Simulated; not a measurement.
## Ga₂O₃: a changed input and its effect

System: Ga₂O₃ (10 atoms in the cell).
Method of run 1: Kohn-Sham DFT of a periodic cell, PBEsol, built-in PAW, no spin polarisation.

The structure derives from an entry of the Crystallography Open Database. Text and figures count atoms from 1; the logs count them from 0 in places.

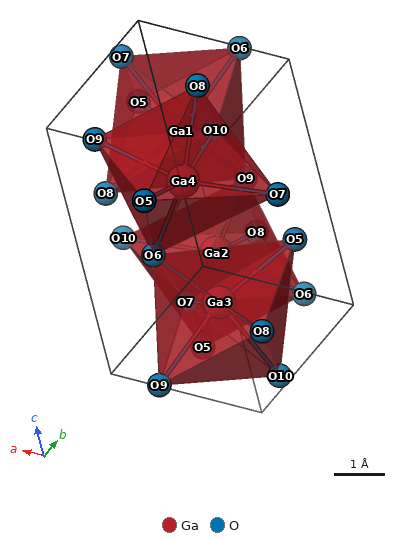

Fig. 1: The structure as given in the input (polyhedral view of the reduced cell, seen at an oblique angle; polyhedra are completed across the faces of the cell; atoms are numbered from 1 in the order of the input). An atom can appear more than once, as a periodic image.

## Input file, run 1
```yaml
crystal:
  lattice:
    - [2.31792125, 1.25812645, 4.47426622]
    - [-2.55099343, 1.42869694, 4.54915012]
    - [0.0311823, -3.00436059, 4.61370793]
  atoms:
    - { symbol: Ga, position: [0.35532441, 0.35765176, 0.35486328] }
    - { symbol: Ga, position: [0.14258232, 0.14427422, 0.14809317] }
    - { symbol: Ga, position: [0.64684635, 0.64193288, 0.64522376] }
    - { symbol: Ga, position: [0.85928943, 0.85230765, 0.85449679] }
    - { symbol: O, position: [0.55159001, 0.94817659, 0.25058366] }
    - { symbol: O, position: [0.2498911, 0.55249629, 0.94857095] }
    - { symbol: O, position: [0.94469321, 0.25448621, 0.54970061] }
    - { symbol: O, position: [0.44761172, 0.05485042, 0.74694518] }
    - { symbol: O, position: [0.74921867, 0.44349733, 0.05594139] }
    - { symbol: O, position: [0.05295279, 0.75032667, 0.44558121] }
hamiltonian:
  xc: pbesol
  pseudopotentials: { kind: paw }
kpoints:
  mp_grid: { grid: [7, 7, 6] }
scf:
  occupations: { method: fermi_dirac, width: 0.05 }
output:
  forces: true
  stress: true
  eigenvalues: true
relax:
  f_tol: 0.01
  max_steps: 40
  cell: { stress_tol: 0.05 }
```

Command:
```bash
dft run input.yaml --threads 4 --pin off --max-ram 11264MiB --backend cpu --events-out ev --progress --plain --runs-dir out
```

Hardware: 4 threads of Arm Neoverse V1, 24 GiB of memory available, shared host.

## Output, shortened to warnings, some set-up lines, iterations and results (run 1)
```
Basis set: ecut = 420 eV, 1867 PW (Γ), exchange–correlation on 72×80×80 points (8 copies of the dense FFT grid, shifted against one another)
Symmetry: 1 space group operations
k-points: 148 of 294 (time reversal used)
Initial density: superposition of atomic densities (neutral atoms: chi_scale 0, normalization atom), corrected by the library's trained network
[...]
SCF iter   1: F=—  HF=-18341.399022 eV  |F-HF|=—  |Δ(HF+E_count)|=         —  Δρ=1.74e-2  dr2=2.19e-1  ethr=1.77e-3  ⟨swp⟩=6.0  Hψ=29367  notcnv=0  defer=68
SCF iter   2: F=—  HF=-18341.333960 eV  |F-HF|=—  |Δ(HF+E_count)|=   6.51e-2  Δρ=2.34e-3  dr2=2.88e-3  ethr=2.49e-4  ⟨swp⟩=2.0  Hψ=12116  notcnv=0  defer=636
SCF iter   3: F=—  HF=-18341.333885 eV  |F-HF|=—  |Δ(HF+E_count)|=   7.47e-5  Δρ=1.16e-3  dr2=7.06e-4  ethr=3.27e-6  ⟨swp⟩=2.0  Hψ=11016  notcnv=0  defer=636
SCF iter   4: F=—  HF=-18341.334013 eV  |F-HF|=—  |Δ(HF+E_count)|=   1.27e-4  Δρ=4.69e-4  dr2=1.31e-4  ethr=8.02e-7  ⟨swp⟩=2.7  Hψ=14913  notcnv=0  defer=636
SCF iter   5: F=—  HF=-18341.333965 eV  |F-HF|=—  |Δ(HF+E_count)|=   4.71e-5  Δρ=9.73e-5  dr2=8.85e-6  ethr=1.49e-7  ⟨swp⟩=2.7  Hψ=15601  notcnv=0  defer=636
[... 57 lines ...]
SCF iter   2: F=—  HF=-18341.756029 eV  |F-HF|=—  |Δ(HF+E_count)|=   1.50e-5  Δρ=2.70e-5  dr2=1.78e-8  ethr=7.37e-11  ⟨swp⟩=2.0  Hψ=9774  notcnv=0
SCF iter   3: F=—  HF=-18341.756032 eV  |F-HF|=—  |Δ(HF+E_count)|=   2.52e-6  Δρ=7.25e-7  dr2=3.90e-10  ethr=2.02e-11  ⟨swp⟩=2.5  Hψ=11829  notcnv=0
SCF iter   4: F=-18341.756032 eV  HF=-18341.756032 eV  |F-HF|=1.89e-10  |Δ(HF+E_count)|=  1.89e-10  Δρ=3.70e-7  dr2=7.55e-11  ethr=1.00e-12  ⟨swp⟩=5.6  Hψ=31128  notcnv=0
SCF 9 converged in 4 iterations: F = -18341.756032 eV  dr2 = 7.55e-11
relax step   9: F+E_penalty+E_count = -18341.75603184 eV  Δ(F+E_penalty+E_count) = -9.361e-6 eV  max|allowed force component| = 1.964e-4 eV/Å  Δτ_max = 0.0000 Å  P = +0.000 …
basis re-selected at this cell: Δ(F+E_penalty+E_count) = -9.361e-6 eV, ΔP = -0.000 GPa vs the last step (what re-selecting the basis moved, of the pressure what is left beyond the Pulay correction that the steps carried, after the strain that the cell walked since its last selection, with what the …
SCF converged after 4 iterations
Free energy (F): -18341.756032 eV
Harris-Foulkes:  -18341.756032 eV  (|F-HF|=1.89e-10)
Internal energy: -18341.756032 eV  (E = F + TS)
E sigma→0 (E₀):  -18341.756032 eV
Fermi energy:    10.417515 eV
--- Per-component energies (eV) ---
  E_band       = -5.585161
  E_kinetic    = 1518.888973
  E_local      = -8529.740978  (includes V_loc(G=0)·N_el)
  E_nonlocal   = 2029.022639
  E_hartree    = 3846.348459
  E_xc         = -705.553702
  E_vxc        = -788.041715  (∫ρ·V_xc dr)
  E_paw        = -8753.098567  (= ΣΔE_a)
  E_vpaw       = -1928.425474  (= ΣTr[D̂ρ^β])
  E_aug_tail   = 0.014501  (compensation charges beyond the density's cutoff)
  E_ewald      = -7751.300994
  E_core_change = 3.663639  (= ΣΔE_core)
  E_smearing   = -0.000000  (= −TS)
  E_closure    = 0.000000  (closes the sum)
  Σ components = -18341.756032   (vs F -18341.756032, Δ=0.00e0)
--- Forces (eV/Å), atoms counted from 1 ---
  atom   1  Ga    -0.00001694     0.00002988     0.00019630
  atom   2  Ga     0.00004316     0.00006209    -0.00009738
  atom   3  Ga     0.00002674    -0.00003188    -0.00009932
  atom   4  Ga    -0.00004170    -0.00006948     0.00017878
  atom   5  O      0.00003711    -0.00000203    -0.00004775
  atom   6  O     -0.00002084     0.00002172    -0.00004733
  atom   7  O     -0.00002015    -0.00002449    -0.00001963
  atom   8  O     -0.00004864     0.00000311    -0.00000582
  atom   9  O      0.00002768    -0.00001632    -0.00001042
  atom  10  O      0.00001341     0.00002751    -0.00004798
  max |Σ_I F_I| component: 5.44e-7 eV/Å
--- Stress (GPa, compression-positive) ---
        0.001403       0.002421       0.001799
        0.002421       0.000579       0.002823
        0.001799       0.002823      -0.000484
  P = ⅓ Tr σ = 0.0005 GPa (0.005 kbar)
--- Relaxed structure (6 steps of the walk, 6 accepted, 3 SCFs on fresh bases) ---
  F+E_penalty+E_count = -18341.75603184 eV   max|allowed force component| = 1.964e-4 eV/Å   (the final SCF, on the basis selected at the relaxed cell)
[...]
```

For run 2 the input was changed thus:
```diff
+  dispersion: d3bj
+  write_density: true
+  write_potential: true
+  elf: true
+  volumetric_format: npy
```

What does this change do to the results?

The total energies belong to different models, so their difference says nothing on which is more stable or more accurate. The gap on the mesh goes from 2.70 to 2.85 eV. The volume per atom goes from 9.71 to 9.57 Å³. The SCF takes 50 iterations over all geometry steps against 49.

## Output, shortened to warnings, some set-up lines, iterations and results (run 2)
```
Basis set: ecut = 420 eV, 1867 PW (Γ), exchange–correlation on 72×80×80 points (8 copies of the dense FFT grid, shifted against one another)
Symmetry: 1 space group operations
k-points: 148 of 294 (time reversal used)
Initial density: superposition of atomic densities (neutral atoms: chi_scale 0, normalization atom), corrected by the library's trained network
[...]
SCF iter   1: F=—  HF=-18343.245293 eV  |F-HF|=—  |Δ(HF+E_count)|=         —  Δρ=1.74e-2  dr2=2.19e-1  ethr=1.77e-3  ⟨swp⟩=6.0  Hψ=29367  notcnv=0  defer=68
SCF iter   2: F=—  HF=-18343.180231 eV  |F-HF|=—  |Δ(HF+E_count)|=   6.51e-2  Δρ=2.34e-3  dr2=2.88e-3  ethr=2.49e-4  ⟨swp⟩=2.0  Hψ=12116  notcnv=0  defer=636
SCF iter   3: F=—  HF=-18343.180156 eV  |F-HF|=—  |Δ(HF+E_count)|=   7.47e-5  Δρ=1.16e-3  dr2=7.06e-4  ethr=3.27e-6  ⟨swp⟩=2.0  Hψ=11016  notcnv=0  defer=636
SCF iter   4: F=—  HF=-18343.180284 eV  |F-HF|=—  |Δ(HF+E_count)|=   1.27e-4  Δρ=4.69e-4  dr2=1.31e-4  ethr=8.02e-7  ⟨swp⟩=2.7  Hψ=14913  notcnv=0  defer=636
SCF iter   5: F=—  HF=-18343.180237 eV  |F-HF|=—  |Δ(HF+E_count)|=   4.71e-5  Δρ=9.73e-5  dr2=8.85e-6  ethr=1.49e-7  ⟨swp⟩=2.7  Hψ=15601  notcnv=0  defer=636
[... 58 lines ...]
SCF iter   2: F=—  HF=-18343.595243 eV  |F-HF|=—  |Δ(HF+E_count)|=   7.15e-6  Δρ=9.13e-6  dr2=6.29e-9  ethr=2.03e-11  ⟨swp⟩=2.1  Hψ=13723  notcnv=0
SCF iter   3: F=—  HF=-18343.595243 eV  |F-HF|=—  |Δ(HF+E_count)|=   2.51e-7  Δρ=1.08e-6  dr2=8.25e-10  ethr=7.15e-12  ⟨swp⟩=2.0  Hψ=10618  notcnv=0
SCF iter   4: F=-18343.595243 eV  HF=-18343.595243 eV  |F-HF|=9.02e-10  |Δ(HF+E_count)|=  9.20e-10  Δρ=5.95e-7  dr2=7.29e-11  ethr=1.00e-12  ⟨swp⟩=5.2  Hψ=41401  notcnv=0
SCF 9 converged in 4 iterations: F = -18343.595243 eV  dr2 = 7.29e-11
relax step   9: F+E_penalty+E_count = -18343.59524331 eV  Δ(F+E_penalty+E_count) = +2.988e-5 eV  max|allowed force component| = 1.311e-4 eV/Å  Δτ_max = 0.0000 Å  P = +0.001 …
basis re-selected at this cell: Δ(F+E_penalty+E_count) = +2.988e-5 eV, ΔP = +0.000 GPa vs the last step (what re-selecting the basis moved, of the pressure what is left beyond the Pulay correction that the steps carried, after the strain that the cell walked since its last selection, with what the …
SCF converged after 4 iterations
Free energy (F): -18343.595243 eV
Harris-Foulkes:  -18343.595243 eV  (|F-HF|=9.02e-10)
Internal energy: -18343.595243 eV  (E = F + TS)
E sigma→0 (E₀):  -18343.595243 eV
Fermi energy:    10.709392 eV
--- Per-component energies (eV) ---
  E_band       = 12.557537
  E_kinetic    = 1521.709541
  E_local      = -8475.988386  (includes V_loc(G=0)·N_el)
  E_nonlocal   = 2029.585557
  E_hartree    = 3827.582950
  E_xc         = -706.496668
  E_vxc        = -789.283857  (∫ρ·V_xc dr)
  E_paw        = -8753.400557  (= ΣΔE_a)
  E_vpaw       = -1928.645818  (= ΣTr[D̂ρ^β])
  E_aug_tail   = 0.014513  (compensation charges beyond the density's cutoff)
  E_ewald      = -7788.413178
  E_disp       = -1.852654  (pairwise vdW)
  E_core_change = 3.663639  (= ΣΔE_core)
  E_smearing   = -0.000000  (= −TS)
  E_closure    = -0.000000  (closes the sum)
  Σ components = -18343.595243   (vs F -18343.595243, Δ=0.00e0)
--- Forces (eV/Å), atoms counted from 1 ---
  atom   1  Ga    -0.00005875     0.00003660     0.00013123
  atom   2  Ga     0.00005903     0.00007167    -0.00002015
  atom   3  Ga     0.00006446    -0.00005335    -0.00002989
  atom   4  Ga    -0.00004432    -0.00006511     0.00010872
  atom   5  O      0.00004452    -0.00000038    -0.00006183
  atom   6  O     -0.00000516     0.00000969    -0.00003790
  atom   7  O     -0.00002401    -0.00002121    -0.00000655
  atom   8  O     -0.00005654    -0.00000622     0.00000103
  atom   9  O      0.00000530     0.00000814    -0.00002458
  atom  10  O      0.00001556     0.00002012    -0.00005891
  max |Σ_I F_I| component: 1.18e-6 eV/Å
--- Stress (GPa, compression-positive) ---
        0.002079       0.003062       0.001438
        0.003062       0.000606       0.002373
        0.001438       0.002373       0.000080
  P = ⅓ Tr σ = 0.0009 GPa (0.009 kbar)
--- Relaxed structure (6 steps of the walk, 6 accepted, 3 SCFs on fresh bases) ---
[...]
```

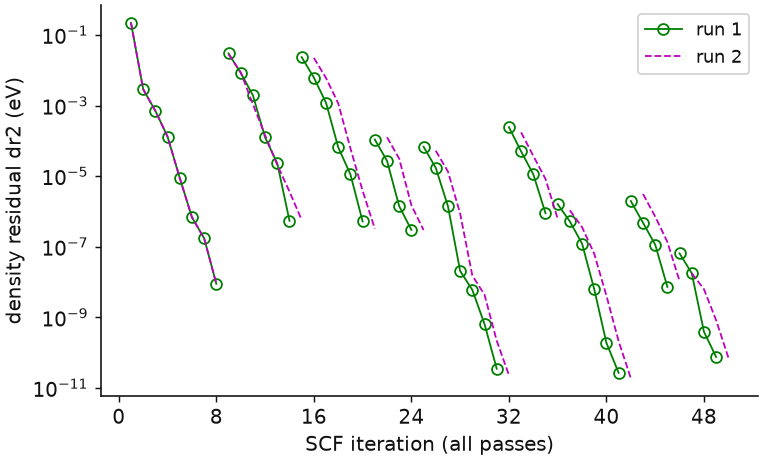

Fig. 2: Convergence of the two runs: density residual dr2 against the SCF iteration. A break in a curve parts two SCF passes. Run 1 takes 49 iterations in all, and run 2 takes 50.

## The two runs side by side

| quantity | run 1 | run 2 |
| --- | --- | --- |
| outcome | converged | converged |
| free energy per atom (eV) | −1834.1756 | −1834.3595 |
| gap on the mesh (eV) | 2.70 | 2.85 |
| pressure (GPa) | 0.00 | 0.00 |
| volume per atom (Å³) | 9.71 | 9.57 |
| largest force (eV/Å) | 0.000 | 0.000 |
| SCF iterations | 49 | 50 |
| irreducible k-points | 148 | 148 |
| wall time (shared host) | 4 min | 4.6 min |
